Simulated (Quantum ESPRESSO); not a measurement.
Run report: W, single-point calculation (part 1 of 3)

W (Pbcm, 4 atoms in the cell), computed with Kohn-Sham DFT of a periodic cell, PBEsol, GBRV 1.5 PBEsol, no spin polarisation (Quantum ESPRESSO 7.5).

The structure derives from a Materials Project entry. The volume is scaled by 0.96.

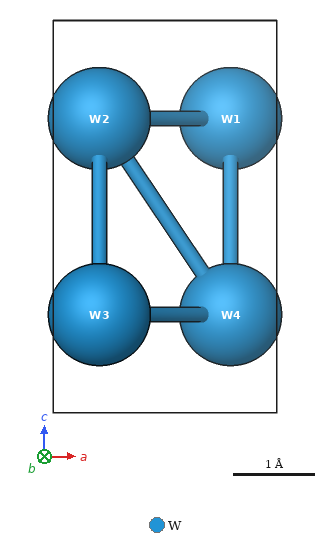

The structure as given in the input (ball-and-stick view of the cell of the calculation, along the b axis; atoms are numbered from 1 in the order of the input). An atom can appear more than once, as a periodic image. Near neighbours in the periodic cell (some may lie outside the picture): W has 12 W at 2.66 to 3.02 Å.

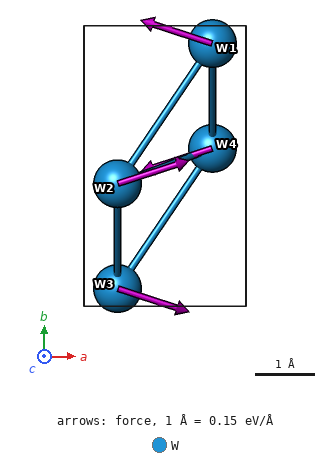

Forces on the atoms as pink arrows (ball-and-stick view of the cell of the calculation, along the c axis; atoms are numbered from 1 in the order of the input). The largest act on all 4 W atoms (0.20 eV/Å). The geometry is not a stationary point of this energy.

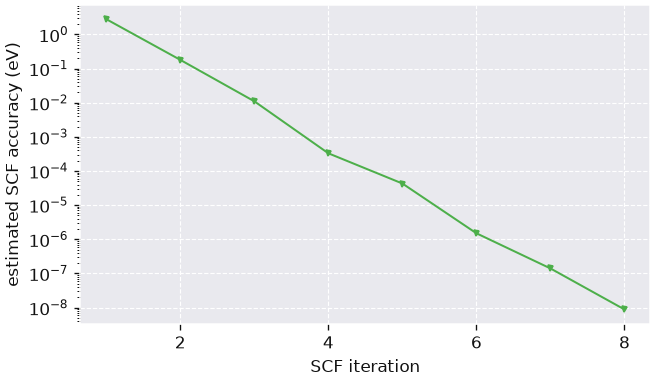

Convergence of the self-consistent field: estimated SCF accuracy against the iteration. The field takes 8 iterations in all.

These pictures come from the run below.

Input file
```
&CONTROL
  calculation = 'scf'
  prefix = 'pwscf'
  outdir = './tmp'
  pseudo_dir = './pseudo'
  tprnfor = .true.
  tstress = .true.
  disk_io = 'nowf'
/
&SYSTEM
  ibrav = 0
  nat = 4
  ntyp = 1
  ecutwfc = 56
  ecutrho = 448
  nbnd = 38
  occupations = 'smearing'
  smearing = 'fd'
  degauss = 0.00367493
/
&ELECTRONS
  conv_thr = 8d-10
  electron_maxstep = 120
  mixing_beta = 0.5
/
ATOMIC_SPECIES
W    183.8400 w_pbesol_v1.2.uspp.F.UPF
CELL_PARAMETERS angstrom
   2.7716889397    0.0000000000    0.0000000000
   0.0000000000    4.7981339688    0.0000000000
   0.0000000000    0.0000000000    4.8571504237
ATOMIC_POSITIONS crystal
W      0.7931720000    0.9368430000    0.7500000000
W      0.2068280000    0.4368430000    0.7500000000
W      0.2068280000    0.0631570000    0.2500000000
W      0.7931720000    0.5631570000    0.2500000000
K_POINTS automatic
9 6 6 0 0 0
```

Launch command:
```bash
OMP_NUM_THREADS=1 mpirun -n 2 pw.x -nk 2 -in pw.in > pw.out
```

The program's output
```
This program is part of the open-source Quantum ESPRESSO suite
     for quantum simulation of materials; please cite
         "P. Giannozzi et al., J. Phys.:Condens. Matter 21 395502 (2009);
         "P. Giannozzi et al., J. Phys.:Condens. Matter 29 465901 (2017);
         "P. Giannozzi et al., J. Chem. Phys. 152 154105 (2020);
          URL
     in publications or presentations arising from this work. More details at

     Message from routine setup:
     using ibrav=0 with symmetry is DISCOURAGED, use correct ibrav instead

     K-points division:     npool     =       2
     Subspace diagonalization in iterative solution of the eigenvalue problem:
     a serial algorithm will be used

     G-vector sticks info
     --------------------
     sticks:   dense  smooth     PW     G-vecs:    dense   smooth      PW
     Sum        1699     839    251                69819    24693    4065

     Using Slab Decomposition

     bravais-lattice index     =            0
     lattice parameter (alat)  =       5.2377  a.u.
     unit-cell volume          =     435.9082 (a.u.)^3
     number of atoms/cell      =            4
     number of atomic types    =            1
     number of electrons       =        56.00
     number of Kohn-Sham states=           38
     kinetic-energy cutoff     =      56.0000  Ry
     charge density cutoff     =     448.0000  Ry
     scf convergence threshold =      8.0E-10
     mixing beta               =       0.5000
     number of iterations used =            8  plain     mixing
     Exchange-correlation= SLA  PW   PSX  PSC
                           (   1   4  10   8   0   0   0)

     celldm(1)=   5.237733  celldm(2)=   0.000000  celldm(3)=   0.000000
     celldm(4)=   0.000000  celldm(5)=   0.000000  celldm(6)=   0.000000

     crystal axes: (cart. coord. in units of alat)
               a(1) = (   1.000000   0.000000   0.000000 )
               a(2) = (   0.000000   1.731123   0.000000 )
               a(3) = (   0.000000   0.000000   1.752415 )

     reciprocal axes: (cart. coord. in units 2 pi/alat)
               b(1) = (  1.000000  0.000000  0.000000 )
               b(2) = (  0.000000  0.577660  0.000000 )
               b(3) = (  0.000000  0.000000  0.570641 )

     PseudoPot. # 1 for W  read from file:
     w_pbesol_v1.2.uspp.F.UPF
     Pseudo is Ultrasoft + core correction, Zval = 14.0
     Generated by new atomic code, or converted to UPF format
     Using radial grid of  923 points,  8 beta functions with:
                l(1) =   0
                l(2) =   0
                l(3) =   0
                l(4) =   1
                l(5) =   1
                l(6) =   2
                l(7) =   2
                l(8) =   3
     Q(r) pseudized with  6 coefficients,  rinner =    1.350   1.350   1.350
                                                       1.350   1.350   1.350
                                                       1.350

     atomic species   valence    mass     pseudopotential
     W                14.00   183.84000     W ( 1.00)

      8 Sym. Ops., with inversion, found ( 6 have fractional translation)

   Cartesian axes

     site n.     atom                  positions (alat units)
         1        W      tau(   1) = (   0.7931720   1.6217903   1.3143116  )
         2        W      tau(   2) = (   0.2068280   0.7562289   1.3143116  )
         3        W      tau(   3) = (   0.2068280   0.1093325   0.4381039  )
         4        W      tau(   4) = (   0.7931720   0.9748939   0.4381039  )

     number of k points=    80  Fermi-Dirac smearing, width (Ry)=  0.0037
                       cart. coord. in units 2pi/alat
        k(    1) = (   0.0000000   0.0000000   0.0000000), wk =   0.0061728
        k(    2) = (   0.0000000   0.0000000   0.0951068), wk =   0.0123457
        k(    3) = (   0.0000000   0.0000000   0.1902137), wk =   0.0123457
        k(    4) = (   0.0000000   0.0000000  -0.2853205), wk =   0.0061728
        k(    5) = (   0.0000000   0.0962766   0.0000000), wk =   0.0123457
        k(    6) = (   0.0000000   0.0962766   0.0951068), wk =   0.0246914
        k(    7) = (   0.0000000   0.0962766   0.1902137), wk =   0.0246914
        k(    8) = (   0.0000000   0.0962766  -0.2853205), wk =   0.0123457
        k(    9) = (   0.0000000   0.1925533   0.0000000), wk =   0.0123457
        k(   10) = (   0.0000000   0.1925533   0.0951068), wk =   0.0246914
        k(   11) = (   0.0000000   0.1925533   0.1902137), wk =   0.0246914
        k(   12) = (   0.0000000   0.1925533  -0.2853205), wk =   0.0123457
        k(   13) = (   0.0000000  -0.2888299   0.0000000), wk =   0.0061728
        k(   14) = (   0.0000000  -0.2888299   0.0951068), wk =   0.0123457
        k(   15) = (   0.0000000  -0.2888299   0.1902137), wk =   0.0123457
        k(   16) = (   0.0000000  -0.2888299  -0.2853205), wk =   0.0061728
        k(   17) = (   0.1111111   0.0000000   0.0000000), wk =   0.0123457
        k(   18) = (   0.1111111   0.0000000   0.0951068), wk =   0.0246914
        k(   19) = (   0.1111111   0.0000000   0.1902137), wk =   0.0246914
        k(   20) = (   0.1111111   0.0000000  -0.2853205), wk =   0.0123457
        k(   21) = (   0.1111111   0.0962766   0.0000000), wk =   0.0246914
        k(   22) = (   0.1111111   0.0962766   0.0951068), wk =   0.0493827
        k(   23) = (   0.1111111   0.0962766   0.1902137), wk =   0.0493827
        k(   24) = (   0.1111111   0.0962766  -0.2853205), wk =   0.0246914
        k(   25) = (   0.1111111   0.1925533   0.0000000), wk =   0.0246914
        k(   26) = (   0.1111111   0.1925533   0.0951068), wk =   0.0493827
        k(   27) = (   0.1111111   0.1925533   0.1902137), wk =   0.0493827
        k(   28) = (   0.1111111   0.1925533  -0.2853205), wk =   0.0246914
        k(   29) = (   0.1111111  -0.2888299   0.0000000), wk =   0.0123457
        k(   30) = (   0.1111111  -0.2888299   0.0951068), wk =   0.0246914
        k(   31) = (   0.1111111  -0.2888299   0.1902137), wk =   0.0246914
        k(   32) = (   0.1111111  -0.2888299  -0.2853205), wk =   0.0123457
        k(   33) = (   0.2222222   0.0000000   0.0000000), wk =   0.0123457
        k(   34) = (   0.2222222   0.0000000   0.0951068), wk =   0.0246914
        k(   35) = (   0.2222222   0.0000000   0.1902137), wk =   0.0246914
        k(   36) = (   0.2222222   0.0000000  -0.2853205), wk =   0.0123457
        k(   37) = (   0.2222222   0.0962766   0.0000000), wk =   0.0246914
        k(   38) = (   0.2222222   0.0962766   0.0951068), wk =   0.0493827
        k(   39) = (   0.2222222   0.0962766   0.1902137), wk =   0.0493827
        k(   40) = (   0.2222222   0.0962766  -0.2853205), wk =   0.0246914
        k(   41) = (   0.2222222   0.1925533   0.0000000), wk =   0.0246914
        k(   42) = (   0.2222222   0.1925533   0.0951068), wk =   0.0493827
        k(   43) = (   0.2222222   0.1925533   0.1902137), wk =   0.0493827
        k(   44) = (   0.2222222   0.1925533  -0.2853205), wk =   0.0246914
        k(   45) = (   0.2222222  -0.2888299   0.0000000), wk =   0.0123457
        k(   46) = (   0.2222222  -0.2888299   0.0951068), wk =   0.0246914
        k(   47) = (   0.2222222  -0.2888299   0.1902137), wk =   0.0246914
        k(   48) = (   0.2222222  -0.2888299  -0.2853205), wk =   0.0123457
        k(   49) = (   0.3333333   0.0000000   0.0000000), wk =   0.0123457
        k(   50) = (   0.3333333   0.0000000   0.0951068), wk =   0.0246914
        k(   51) = (   0.3333333   0.0000000   0.1902137), wk =   0.0246914
        k(   52) = (   0.3333333   0.0000000  -0.2853205), wk =   0.0123457
        k(   53) = (   0.3333333   0.0962766   0.0000000), wk =   0.0246914
        k(   54) = (   0.3333333   0.0962766   0.0951068), wk =   0.0493827
        k(   55) = (   0.3333333   0.0962766   0.1902137), wk =   0.0493827
        k(   56) = (   0.3333333   0.0962766  -0.2853205), wk =   0.0246914
        k(   57) = (   0.3333333   0.1925533   0.0000000), wk =   0.0246914
        k(   58) = (   0.3333333   0.1925533   0.0951068), wk =   0.0493827
        k(   59) = (   0.3333333   0.1925533   0.1902137), wk =   0.0493827
        k(   60) = (   0.3333333   0.1925533  -0.2853205), wk =   0.0246914
        k(   61) = (   0.3333333  -0.2888299   0.0000000), wk =   0.0123457
        k(   62) = (   0.3333333  -0.2888299   0.0951068), wk =   0.0246914
        k(   63) = (   0.3333333  -0.2888299   0.1902137), wk =   0.0246914
        k(   64) = (   0.3333333  -0.2888299  -0.2853205), wk =   0.0123457
        k(   65) = (   0.4444444   0.0000000   0.0000000), wk =   0.0123457
        k(   66) = (   0.4444444   0.0000000   0.0951068), wk =   0.0246914
        k(   67) = (   0.4444444   0.0000000   0.1902137), wk =   0.0246914
        k(   68) = (   0.4444444   0.0000000  -0.2853205), wk =   0.0123457
        k(   69) = (   0.4444444   0.0962766   0.0000000), wk =   0.0246914
        k(   70) = (   0.4444444   0.0962766   0.0951068), wk =   0.0493827
        k(   71) = (   0.4444444   0.0962766   0.1902137), wk =   0.0493827
        k(   72) = (   0.4444444   0.0962766  -0.2853205), wk =   0.0246914
        k(   73) = (   0.4444444   0.1925533   0.0000000), wk =   0.0246914
        k(   74) = (   0.4444444   0.1925533   0.0951068), wk =   0.0493827
        k(   75) = (   0.4444444   0.1925533   0.1902137), wk =   0.0493827
        k(   76) = (   0.4444444   0.1925533  -0.2853205), wk =   0.0246914
        k(   77) = (   0.4444444  -0.2888299   0.0000000), wk =   0.0123457
        k(   78) = (   0.4444444  -0.2888299   0.0951068), wk =   0.0246914
        k(   79) = (   0.4444444  -0.2888299   0.1902137), wk =   0.0246914
        k(   80) = (   0.4444444  -0.2888299  -0.2853205), wk =   0.0123457

     Dense  grid:    69819 G-vectors     FFT dimensions: (  36,  64,  64)

     Smooth grid:    24693 G-vectors     FFT dimensions: (  25,  48,  48)

     Initial potential from superposition of free atoms

     starting charge      55.5988, renormalised to      56.0000

     negative rho (up, down):  2.483E-01 0.000E+00
     Starting wfcs are   52 randomized atomic wfcs

     Self-consistent Calculation

     iteration #  1     ecut=    56.00 Ry     beta= 0.50
     Davidson diagonalization with overlap
     ethr =  1.00E-02,  avg # of iterations =  2.0

     Threshold (ethr) on eigenvalues was too large:
     Diagonalizing with lowered threshold

     Davidson diagonalization with overlap
     ethr =  3.35E-04,  avg # of iterations =  1.4

     negative rho (up, down):  2.546E-01 0.000E+00

     total energy              =    -636.01885625 Ry
     estimated scf accuracy    <       0.20273048 Ry

     iteration #  2     ecut=    56.00 Ry     beta= 0.50
     Davidson diagonalization with overlap
     ethr =  3.62E-04,  avg # of iterations =  2.0

     negative rho (up, down):  2.618E-01 0.000E+00

     total energy              =    -636.03474561 Ry
     estimated scf accuracy    <       0.01334142 Ry

     iteration #  3     ecut=    56.00 Ry     beta= 0.50
     Davidson diagonalization with overlap
     ethr =  2.38E-05,  avg # of iterations =  2.1

     negative rho (up, down):  2.655E-01 0.000E+00

     total energy              =    -636.03652961 Ry
     estimated scf accuracy    <       0.00077229 Ry

     iteration #  4     ecut=    56.00 Ry     beta= 0.50
     Davidson diagonalization with overlap
     ethr =  1.38E-06,  avg # of iterations =  2.7

     negative rho (up, down):  2.651E-01 0.000E+00

     total energy              =    -636.03662395 Ry
     estimated scf accuracy    <       0.00002419 Ry

     iteration #  5     ecut=    56.00 Ry     beta= 0.50
     Davidson diagonalization with overlap
     ethr =  4.32E-08,  avg # of iterations =  4.2

     negative rho (up, down):  2.647E-01 0.000E+00

     total energy              =    -636.03663603 Ry
     estimated scf accuracy    <       0.00000318 Ry

     iteration #  6     ecut=    56.00 Ry     beta= 0.50
     Davidson diagonalization with overlap
     ethr =  5.67E-09,  avg # of iterations =  2.0

     negative rho (up, down):  2.645E-01 0.000E+00

     total energy              =    -636.03663645 Ry
     estimated scf accuracy    <       0.00000011 Ry

     iteration #  7     ecut=    56.00 Ry     beta= 0.50
     Davidson diagonalization with overlap
     ethr =  1.99E-10,  avg # of iterations =  3.9

     negative rho (up, down):  2.645E-01 0.000E+00

     total energy              =    -636.03663649 Ry
     estimated scf accuracy    <       0.00000001 Ry

     iteration #  8     ecut=    56.00 Ry     beta= 0.50
     Davidson diagonalization with overlap
     ethr =  2.32E-11,  avg # of iterations =  2.2

     negative rho (up, down):  2.645E-01 0.000E+00

     End of self-consistent calculation

          k = 0.0000 0.0000 0.0000 (  3113 PWs)   bands (ev):

   -52.0451 -51.9525 -51.9134 -51.8554 -16.9293 -16.8583 -16.7480 -16.4517
   -15.9557 -15.8001 -15.7630 -15.7528 -15.6845 -15.6094 -15.5639 -15.5525
    12.4943  15.7762  16.3812  16.6365  16.7548  19.7975  21.0726  21.1219
    21.2559  21.3050  21.3416  21.3422  21.3974  21.6394  22.2600  23.3305
    24.2754  25.2498  26.0385  26.4687  26.7286  26.8890

          k = 0.0000 0.0000 0.0951 (  3082 PWs)   bands (ev):

   -52.0389 -51.9587 -51.9095 -51.8593 -16.9372 -16.7902 -16.7727 -16.3897
   -15.9560 -15.8386 -15.8194 -15.7744 -15.6681 -15.6054 -15.5669 -15.5597
    12.7709  15.6898  16.0258  16.8113  17.3193  19.6107  19.7055  20.8972
    21.1110  21.1701  21.1922  21.3202  21.7156  22.1481  22.8922  23.6023
    24.4731  25.3181  25.9924  26.0095  26.7385  26.9078

          k = 0.0000 0.0000 0.1902 (  3098 PWs)   bands (ev):

   -52.0221 -51.9758 -51.8990 -51.8700 -16.9344 -16.8327 -16.6014 -16.2445
   -16.0734 -15.9365 -15.8788 -15.8054 -15.6385 -15.5968 -15.5795 -15.5750
    13.5268  15.3189  16.0253  16.8313  17.9955  18.4419  19.5181  20.0151
    20.8718  20.9756  21.3474  21.3716  21.8927  22.4589  23.6037  24.3131
    24.8416  24.9262  25.4545  25.7099  26.3948  26.7824

          k = 0.0000 0.0000-0.2853 (  3078 PWs)   bands (ev):

   -51.9990 -51.9990 -51.8845 -51.8845 -16.8965 -16.8965 -16.3377 -16.3377
   -16.0791 -16.0791 -15.8464 -15.8464 -15.6075 -15.6075 -15.5858 -15.5858
    14.5157  14.5157  16.4338  16.4338  18.1340  18.1340  19.5028  19.5028
    20.8426  20.8426  21.5501  21.5501  22.4778  22.4778  23.5704  23.5704
    25.0941  25.0941  25.3159  25.3159  26.8459  26.8459

          k = 0.0000 0.0963 0.0000 (  3089 PWs)   bands (ev):

   -52.0366 -51.9458 -51.9226 -51.8616 -16.8490 -16.8344 -16.6769 -16.4840
   -15.9510 -15.7922 -15.7855 -15.7531 -15.6997 -15.6784 -15.6241 -15.5636
    12.7848  16.0732  16.2101  16.8521  16.8853  19.8408  20.4595  20.9180
    20.9479  21.0391  21.4063  21.4610  21.5412  21.6487  22.5429  23.1687
    23.8215  25.9205  26.0985  26.1096  26.3310  26.6536

          k = 0.0000 0.0963 0.0951 (  3099 PWs)   bands (ev):
```

Run time: the PBEsol single point behind this (4 atoms in its input) took 74 s of wall time on 2 MPI ranks of Arm Neoverse V2. The host was shared with other jobs.
